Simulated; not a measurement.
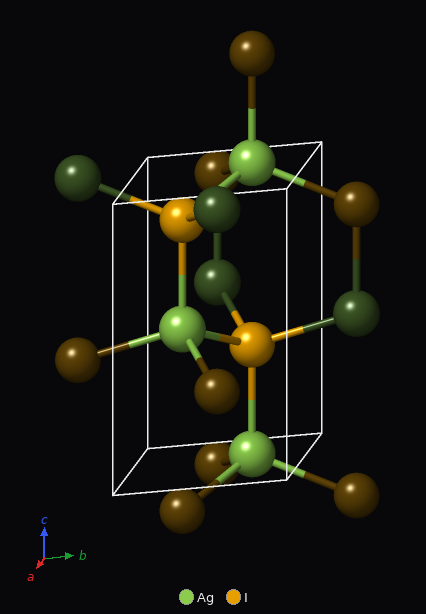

The image is a ball-and-stick drawing of a crystal, viewed slightly off an axis. Thin lines show the conventional unit cell, with boundary atoms drawn in all their periodic places. Neighbours across the faces are drawn wherever a bond reaches them, in fainter colours. Cell: a = 4.68 Å, b = 4.68 Å, c = 7.66 Å, α = 90.00°, β = 90.00°, γ = 120.00°.

Origin of the cell: a structure as deposited in the Crystallography Open Database. Earlier steps of the study, as a rule a relaxation of our own, may have changed the cell and positions, so they can lie some per cent off the listed ones. It was run through an electronic-structure code as a DFT input.

In words:

Formula: AgI. Its lattice is primitive hexagonal, its space group P6_3mc (No. 186). Type of structure: wurtzite. One cell contains 2 Ag, 2 I, 4 atoms in all. The Ag atoms are each bonded to four I in a tetrahedral arrangement at about 2.9 Å. Each I atom has four Ag in a tetrahedral arrangement at about 2.9 Å around it. The bonds build a three-dimensional framework.

Setup: DFT PBE, scalar-relativistic, plane waves, PAW; an energy cutoff of 420 eV, k-mesh 8×8×6, Gaussian smearing of 0.05 eV, no spin polarisation.

Is it conducting or gapped at this level?

A semiconductor at this level, with a gap of 1.37 eV, direct.

What net charge does each kind of atom have (Bader)?

Ag +0.29 e; I -0.29 e.

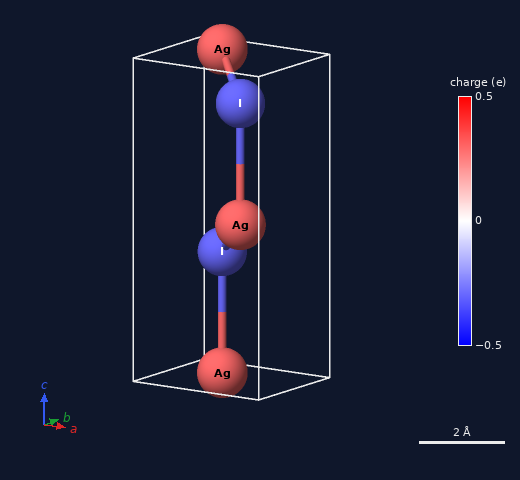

The atoms coloured by those charges. The run's cell of 4 atoms is drawn.

Is the geometry at rest?

Yes. All forces vanish to within 0.01 eV/Å. The pressure is 0.0 GPa, close to zero.

The PBE single point behind this (4 atoms in its input) took 1.7 min on 2 threads of Arm Neoverse V2, with a peak memory of 0.82 GiB. The command was `dft run input.yaml --threads 2 --pin off --max-ram 2662MiB --backend cpu --events-out ev --progress --plain --runs-dir out`. The host was shared with other jobs. The program was a development build.
